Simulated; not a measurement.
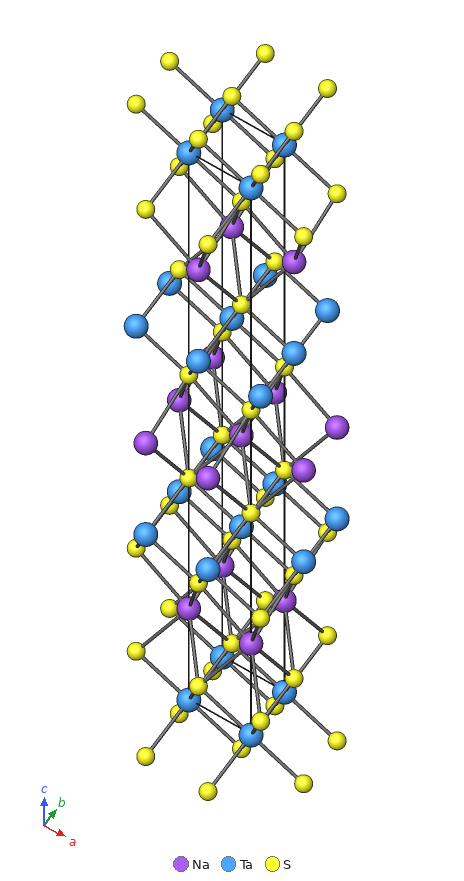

An orthographic ball-and-stick view of the structure, from a general direction. The wireframe shows the conventional unit cell. Bonded neighbours in the next cells are drawn too.

The formula is NaTaS₂. Space group R3m (No. 160), lattice rhombohedral (trigonal R). Counting shared atoms by their share gives 3 Na, 3 Ta, 6 S, or 12 atoms. The neighbours of Na are six S in a distorted trigonal prismatic arrangement. Ta is linked to six S in a distorted octahedral arrangement. Each S atom is coordinated by three Na and three Ta. Some metal-metal contacts may not be counted. With all bonds counted the structure is a three-dimensional framework. Leaving out the bonds to Na, what remains is TaS2 layers parallel to (001).

The initial geometry was a structure as deposited in the Crystallography Open Database, with elements exchanged, so it need not be a known form of the compound. The geometry comes from a coarse first relaxation with DFT PBEsol, scalar-relativistic, plane waves, PAW.

The PBEsol cell relaxation behind this (4 atoms in its input) took 15 s on one thread of Arm Neoverse V2, with a peak memory of 0.38 GiB. Command: `dft run input.yaml --threads 1 --pin off --max-ram 2560MiB --backend cpu --events-out ev --progress --plain --runs-dir out`. The host was shared with other jobs. The program was a development build.
